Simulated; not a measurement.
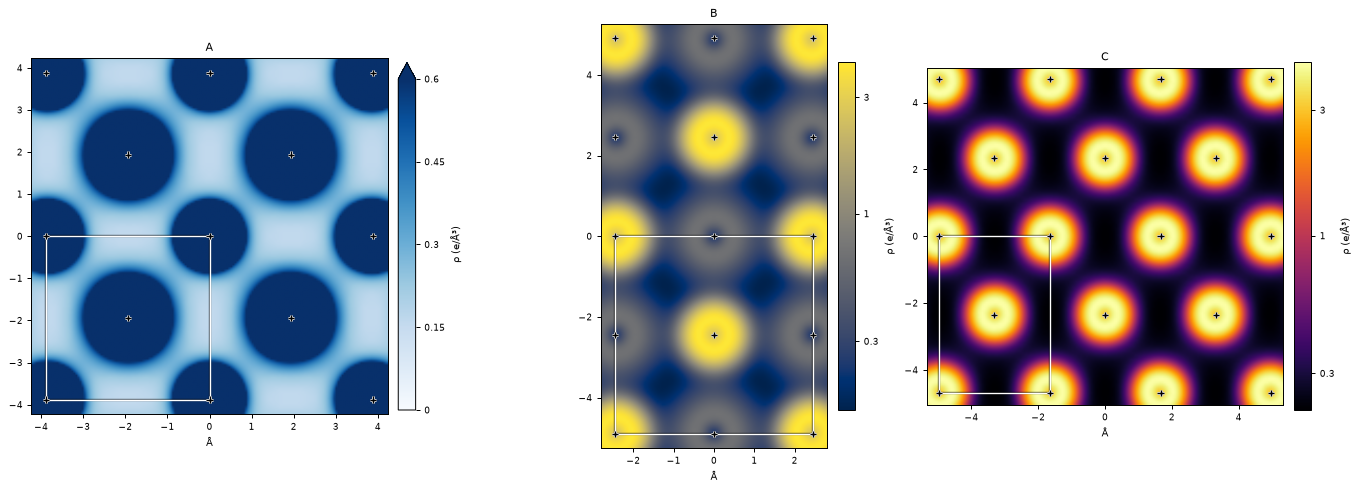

The valence electron density of 3 systems, each on a plane through atoms (crosses mark nuclei in the plane).

The calculation used DFT PBE, scalar-relativistic, plane waves, PAW.

System 1: VPt₃, the (001) plane of the conventional cell. Space group Pm-3m; changed on purpose from its base cell (volume × 0.97); computed pressure about 8 GPa in this cell; spin-polarised.

```cif
data_structure
_symmetry_space_group_name_H-M 'P 1'
_symmetry_Int_Tables_number 1
_cell_length_a 3.8795
_cell_length_b 3.8795
_cell_length_c 3.8795
_cell_angle_alpha 90.000
_cell_angle_beta 90.000
_cell_angle_gamma 90.000
_cell_volume 58.39
loop_
_atom_site_label
_atom_site_type_symbol
_atom_site_fract_x
_atom_site_fract_y
_atom_site_fract_z
_atom_site_occupancy
V1 V 0.00000 0.00000 0.00000 1
Pt1 Pt 0.00000 0.50000 0.50000 1
Pt2 Pt 0.50000 0.00000 0.50000 1
Pt3 Pt 0.50000 0.50000 0.00000 1
```

System 2: Ta, the (011̄) plane of the conventional cell. Space group Im-3m; a structure from a database of computed crystals, not necessarily the ambient phase; computed without spin polarisation.

```
Ta
1.0
     3.31906    0.00000    0.00000
     0.00000    3.31906    0.00000
     0.00000    0.00000    3.31906
Ta
2
Direct
  0.00000 0.00000 0.00000
  0.50000 0.50000 0.50000
```

System 3: ZrB, the (010) plane of the conventional cell. Space group Fm-3m; computed without spin polarisation.

```cif
data_structure
_symmetry_space_group_name_H-M 'P 1'
_symmetry_Int_Tables_number 1
_cell_length_a 4.9041
_cell_length_b 4.9041
_cell_length_c 4.9041
_cell_angle_alpha 90.000
_cell_angle_beta 90.000
_cell_angle_gamma 90.000
_cell_volume 117.94
loop_
_atom_site_label
_atom_site_type_symbol
_atom_site_fract_x
_atom_site_fract_y
_atom_site_fract_z
_atom_site_occupancy
Zr1 Zr 0.00000 0.00000 0.00000 1
Zr2 Zr 0.50000 0.50000 0.00000 1
Zr3 Zr 0.50000 0.00000 0.50000 1
Zr4 Zr 0.00000 0.50000 0.50000 1
B1 B 0.50000 0.00000 0.00000 1
B2 B 0.00000 0.50000 0.00000 1
B3 B 0.00000 0.00000 0.50000 1
B4 B 0.50000 0.50000 0.50000 1
```

**Which map belongs to which system?**

Panel A is system 1, VPt₃: the plane holds V and Pt. V–Pt (2.74 Å): ρ is about 0.32 e/Å³ halfway, with its minimum of 0.29 e/Å³ about 1.2 Å from V. Panel B is system 3, ZrB: the plane holds Zr and B. Zr–B (2.45 Å): ρ at the midpoint is about 0.37 e/Å³. Panel C is system 2, Ta: the plane holds Ta. Ta–Ta (2.87 Å): ρ is about 0.3 e/Å³ halfway.

Wall times: PBE cell relaxation (2 runs), 6 to 6.6 s each on 1 to 2 threads; PBE single point (4 atoms), 21 s on one thread. They ran on Intel Xeon 6975P-C (Granite Rapids) or Intel Xeon Platinum 8488C (Sapphire Rapids). Launch command of the longest: `dft run input.yaml --threads 1 --pin off --max-ram 2560MiB --backend cpu --events-out ev --progress --plain --runs-dir out`. Each time covers all that its run computed. The hosts were shared with other jobs. The program was a development build.
